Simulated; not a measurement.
**Single-point calculation of Mo24Si7 (part 2 of 2)**

The same run, continued: Mo24Si7 (slab, 31 atoms in the cell); DFT PBEsol, scalar-relativistic, plane waves, PAW, no spin polarisation; cutoff 420 eV, 6×6×1 k-mesh, Gaussian smearing of 0.1 eV. The structure derives from an entry of the Crystallography Open Database. It belongs to a series of runs on one base structure; here: (1 1 1) slab cut from the bulk.

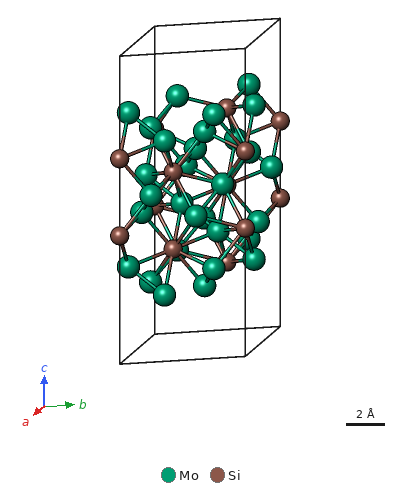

**Figure 1.** The structure (ball-and-stick view of the cell of the calculation, with the vacuum cut short, seen slightly off an axis). An atom can appear more than once, as a periodic image.

The program's output, continued:
```
  k-point 0: bands = ["-54.4637", "-54.3861", "-54.3544", "-54.3544", "-54.3136", "-54.3136", "-54.2789", "-54.2311", "-54.2311", "-54.2209", "-54.1901", "-54.1901", "-54.1624", "-54.1603", "-54.1603", "-54.0742", "-54.0742", "-54.0642", "-53.9893", "-53.9893", "-53.9839", "-53.9809", "-53.9809", "-53.9791", "-29.7148", "-29.7148", "-29.5199", "-29.4547", "-29.4547", "-29.3133", "-29.0982", "-29.0982", "-29.0182", "-28.7546", "-28.7546", "-28.7438", "-28.7285", "-28.7144", "-28.7144", "-28.6810",
      "-28.6210", "-28.6196", "-28.6196", "-28.6030", "-28.5243", "-28.4521", "-28.4521", "-28.4383", "-28.4131", "-28.3836", "-28.3836", "-28.3611", "-28.3147", "-28.3147", "-28.2684", "-28.2684", "-28.2629", "-28.2499", "-28.2382", "-28.2382", "-28.2375", "-28.2375", "-28.2200", "-28.2139", "-28.1830", "-28.1830", "-28.1667", "-28.1667", "-28.1495", "-28.1443", "-28.1034", "-28.1034", "-28.1011", "-28.1011", "-28.0893", "-28.0888", "-28.0734", "-28.0734", "-28.0554", "-28.0505",
      "-28.0505", "-28.0372", "-28.0372", "-27.9789", "-27.9789", "-27.9786", "-27.9786", "-27.8129", "-27.7913", "-27.7913", "-27.5065", "-27.4824", "-27.4824", "-27.3318", "-27.3238", "-27.3238", "-3.5981", "-2.8271", "-2.3028", "-2.1755", "-2.1440", "-1.6252", "-1.5595", "1.2253", "1.3145", "1.3538", "1.3538", "1.5417", "1.5417", "1.6895", "1.6895", "1.6984", "1.7904", "1.7906", "1.7906", "1.8819", "1.8819", "2.2165", "2.2165", "2.3871",
      "2.3871", "2.4352", "2.5110", "2.5110", "2.6876", "2.9937", "3.0392", "3.0392", "3.0687", "3.0687", "3.2044", "3.2124", "3.2587", "3.2587", "3.3069", "3.3950", "3.5323", "3.5828", "3.5828", "3.7071", "3.7071", "3.7843", "3.8207", "3.9873", "4.2080", "4.2885", "4.2885", "4.2915", "4.2915", "4.3263", "4.5292", "4.5310", "4.5310", "4.6149", "4.7003", "4.7122", "4.7122", "4.7643", "4.7643", "4.7668",
      "5.0557", "5.0557", "5.1390", "5.1390", "5.2390", "5.2390", "5.2520", "5.2520", "5.3462", "5.4969", "5.5599", "5.5599", "5.6787", "5.6787", "6.1311", "6.1495", "6.2396", "6.2396", "6.4418", "6.4418", "6.7137", "6.7397", "6.8096", "6.8096", "6.8655", "6.8934", "7.0406", "7.0406", "7.2860", "7.2860", "7.3659", "7.3659", "7.7448", "7.7448", "7.7895", "7.7895", "8.0048", "8.0048", "8.0450", "8.0450",
      "8.0567", "8.1824", "8.1976", "8.2135", "8.4952", "8.5024", "8.5024", "8.5527", "8.6619", "8.6927", "8.6927", "8.7578", "8.7578", "8.8941", "8.8941", "8.9991", "8.9991", "9.1355", "9.1355"]
  k-point 1: bands = ["-54.4563", "-54.3882", "-54.3612", "-54.3492", "-54.3228", "-54.3168", "-54.2661", "-54.2445", "-54.2328", "-54.2082", "-54.1974", "-54.1905", "-54.1623", "-54.1614", "-54.1549", "-54.0738", "-54.0725", "-54.0655", "-53.9899", "-53.9874", "-53.9858", "-53.9814", "-53.9794", "-53.9787", "-29.7097", "-29.7045", "-29.5787", "-29.4502", "-29.3976", "-29.3587", "-29.0959", "-29.0608", "-29.0425", "-28.7612", "-28.7502", "-28.7395", "-28.7246", "-28.7176", "-28.7122", "-28.6538",
      "-28.6246", "-28.6051", "-28.5964", "-28.5780", "-28.5117", "-28.4825", "-28.4588", "-28.4328", "-28.4305", "-28.3955", "-28.3845", "-28.3537", "-28.3234", "-28.3092", "-28.2930", "-28.2865", "-28.2818", "-28.2674", "-28.2596", "-28.2458", "-28.2258", "-28.2220", "-28.2048", "-28.2015", "-28.1959", "-28.1710", "-28.1644", "-28.1549", "-28.1510", "-28.1435", "-28.1379", "-28.1303", "-28.1025", "-28.0965", "-28.0901", "-28.0885", "-28.0766", "-28.0653", "-28.0487", "-28.0404",
      "-28.0323", "-28.0191", "-28.0145", "-27.9850", "-27.9827", "-27.9779", "-27.9767", "-27.8116", "-27.7985", "-27.7925", "-27.4998", "-27.4889", "-27.4835", "-27.3291", "-27.3268", "-27.3244", "-3.4867", "-2.7627", "-2.3402", "-2.2230", "-2.1767", "-1.6491", "-1.6003", "1.0394", "1.1077", "1.2302", "1.2789", "1.4521", "1.5918", "1.5985", "1.6574", "1.6772", "1.7827", "1.8270", "1.9447", "2.0125", "2.1035", "2.1679", "2.2062", "2.3339",
      "2.4211", "2.4709", "2.5966", "2.6303", "2.7622", "2.9508", "2.9676", "3.0579", "3.0830", "3.1174", "3.1961", "3.2350", "3.2484", "3.2963", "3.3299", "3.3735", "3.4654", "3.4762", "3.5075", "3.6826", "3.7390", "3.8680", "3.8810", "3.9963", "4.1145", "4.1908", "4.2506", "4.3148", "4.3242", "4.4033", "4.4467", "4.4682", "4.5810", "4.6152", "4.6706", "4.6875", "4.7911", "4.8501", "4.8671", "4.9120",
      "4.9644", "5.0790", "5.1862", "5.2103", "5.2511", "5.2858", "5.2872", "5.3141", "5.4281", "5.4910", "5.5272", "5.6704", "5.8050", "5.9328", "6.0397", "6.1011", "6.1920", "6.3213", "6.4242", "6.5395", "6.6037", "6.6911", "6.7380", "6.7609", "6.8442", "6.9249", "7.0536", "7.1451", "7.2230", "7.2992", "7.4152", "7.4864", "7.5277", "7.6408", "7.6729", "7.7530", "7.8377", "7.8795", "7.9075", "7.9796",
      "8.0894", "8.1358", "8.1751", "8.3115", "8.3681", "8.4522", "8.4977", "8.5120", "8.5450", "8.6282", "8.6481", "8.7047", "8.7362", "8.7970", "8.8335", "8.9015", "9.0065", "9.0888", "9.1052"]
  k-point 2: bands = ["-54.4357", "-54.3902", "-54.3797", "-54.3477", "-54.3324", "-54.3183", "-54.2627", "-54.2415", "-54.2297", "-54.2177", "-54.2004", "-54.1872", "-54.1624", "-54.1575", "-54.1529", "-54.0732", "-54.0685", "-54.0683", "-53.9896", "-53.9882", "-53.9862", "-53.9801", "-53.9788", "-53.9782", "-29.6944", "-29.6844", "-29.6362", "-29.4383", "-29.4278", "-29.3582", "-29.0899", "-29.0656", "-29.0315", "-28.7695", "-28.7543", "-28.7229", "-28.7116", "-28.6799", "-28.6711", "-28.6400",
      "-28.6192", "-28.5820", "-28.5688", "-28.5538", "-28.5034", "-28.4990", "-28.4845", "-28.4568", "-28.4463", "-28.3954", "-28.3908", "-28.3773", "-28.3509", "-28.3292", "-28.3141", "-28.2876", "-28.2781", "-28.2739", "-28.2682", "-28.2560", "-28.2464", "-28.2340", "-28.2162", "-28.2038", "-28.1852", "-28.1749", "-28.1719", "-28.1536", "-28.1446", "-28.1365", "-28.1298", "-28.1221", "-28.1064", "-28.1026", "-28.0985", "-28.0887", "-28.0687", "-28.0542", "-28.0480", "-28.0263",
      "-28.0233", "-27.9990", "-27.9946", "-27.9904", "-27.9831", "-27.9756", "-27.9743", "-27.8119", "-27.8085", "-27.7936", "-27.4954", "-27.4915", "-27.4866", "-27.3310", "-27.3262", "-27.3254", "-3.1850", "-2.6110", "-2.4647", "-2.3333", "-2.2659", "-1.7017", "-1.6805", "0.7411", "0.8841", "1.0243", "1.0621", "1.3893", "1.4848", "1.5215", "1.6168", "1.7402", "1.8223", "1.9495", "2.0114", "2.0674", "2.1432", "2.2843", "2.3110", "2.3995",
      "2.5106", "2.5851", "2.6494", "2.7603", "2.8077", "2.8618", "2.9381", "2.9729", "3.0434", "3.1136", "3.1716", "3.1935", "3.2631", "3.3138", "3.4043", "3.4305", "3.4759", "3.5310", "3.6082", "3.7067", "3.7983", "3.8824", "3.9386", "4.0128", "4.1027", "4.1201", "4.2050", "4.2807", "4.3021", "4.3841", "4.4398", "4.5151", "4.5917", "4.6365", "4.7309", "4.7671", "4.8031", "4.8388", "4.8873", "4.9742",
      "5.0129", "5.0610", "5.1363", "5.2148", "5.2546", "5.3245", "5.4012", "5.4335", "5.5183", "5.6485", "5.7067", "5.8144", "5.8885", "6.0529", "6.1029", "6.1849", "6.3299", "6.3417", "6.3839", "6.4977", "6.5550", "6.5949", "6.6972", "6.7970", "6.8641", "6.9345", "7.0433", "7.0715", "7.1527", "7.2746", "7.3405", "7.3859", "7.4201", "7.4670", "7.5731", "7.6390", "7.7392", "7.8257", "7.8668", "7.9440",
      "8.0197", "8.0862", "8.1061", "8.1870", "8.2606", "8.2774", "8.3452", "8.4050", "8.4532", "8.5067", "8.5540", "8.6087", "8.6699", "8.7649", "8.8602", "8.8952", "8.9270", "9.0068", "9.0304"]
  k-point 7: bands = ["-54.4002", "-54.3973", "-54.3973", "-54.3571", "-54.3318", "-54.3318", "-54.2529", "-54.2529", "-54.2248", "-54.2054", "-54.2054", "-54.1860", "-54.1603", "-54.1577", "-54.1577", "-54.0725", "-54.0725", "-54.0632", "-53.9896", "-53.9896", "-53.9852", "-53.9794", "-53.9782", "-53.9782", "-29.6727", "-29.6725", "-29.6725", "-29.4269", "-29.4269", "-29.4023", "-29.1094", "-29.0355", "-29.0355", "-28.7435", "-28.7435", "-28.7329", "-28.6555", "-28.6555", "-28.6480", "-28.6367",
      "-28.6120", "-28.6120", "-28.5816", "-28.5284", "-28.5284", "-28.4840", "-28.4608", "-28.4608", "-28.4432", "-28.4432", "-28.4053", "-28.3519", "-28.3519", "-28.3366", "-28.3284", "-28.3284", "-28.2783", "-28.2783", "-28.2737", "-28.2585", "-28.2323", "-28.2286", "-28.2286", "-28.2095", "-28.1951", "-28.1951", "-28.1799", "-28.1799", "-28.1599", "-28.1376", "-28.1376", "-28.1182", "-28.0977", "-28.0977", "-28.0866", "-28.0662", "-28.0662", "-28.0494", "-28.0494", "-28.0042",
      "-28.0042", "-27.9941", "-27.9930", "-27.9883", "-27.9883", "-27.9776", "-27.9730", "-27.8296", "-27.7963", "-27.7963", "-27.4916", "-27.4916", "-27.4907", "-27.3288", "-27.3288", "-27.3264", "-2.6260", "-2.6260", "-2.6202", "-2.4302", "-2.4302", "-1.7643", "-1.7329", "0.7688", "0.7688", "0.8747", "0.9909", "1.1104", "1.1104", "1.5401", "1.5401", "1.8432", "1.8801", "1.8801", "1.9928", "2.2205", "2.2205", "2.2539", "2.2539", "2.4050",
      "2.4673", "2.6453", "2.6453", "2.7005", "2.9292", "3.0493", "3.0493", "3.1026", "3.1026", "3.1865", "3.2546", "3.2912", "3.2912", "3.3789", "3.3888", "3.3888", "3.5663", "3.5663", "3.6629", "3.7320", "3.7320", "3.9908", "3.9908", "4.0962", "4.0962", "4.1058", "4.2085", "4.2085", "4.2718", "4.4227", "4.4873", "4.4873", "4.6291", "4.7000", "4.7000", "4.7214", "4.8412", "4.8705", "4.8705", "4.9735",
      "5.0087", "5.0087", "5.0615", "5.0615", "5.1882", "5.3312", "5.3312", "5.3652", "5.6552", "5.7333", "5.7333", "5.9230", "6.1794", "6.1832", "6.1832", "6.3803", "6.3803", "6.4840", "6.4966", "6.4966", "6.5818", "6.5818", "6.7493", "6.7493", "6.7577", "6.9192", "7.0218", "7.0218", "7.1008", "7.1008", "7.1916", "7.2974", "7.3816", "7.3816", "7.5244", "7.5507", "7.6737", "7.6737", "7.8837", "7.8837",
      "7.9194", "8.0070", "8.0070", "8.2273", "8.2273", "8.2505", "8.3717", "8.4070", "8.4070", "8.4110", "8.6303", "8.6303", "8.6560", "8.6916", "8.6916", "8.8381", "8.8385", "8.8385", "8.9766"]
```

Results in brief:

```csv
quantity,value
outcome,converged
electrons treated,364
free energy,−121880.7416 eV
"work function, top face",4.01 eV
"work function, bottom face",4.01 eV
Fermi energy,6.658 eV
gap on the k-point mesh,none (metallic)
work function (upper face),4.01 eV
largest force (length of the vector),1.862 eV/Å
hardware,"4 threads of Arm Neoverse V1, 24 GiB of memory available, shared host"
wall time,94 s (CPU time 5.8 min)
peak memory,4.2 GiB
```
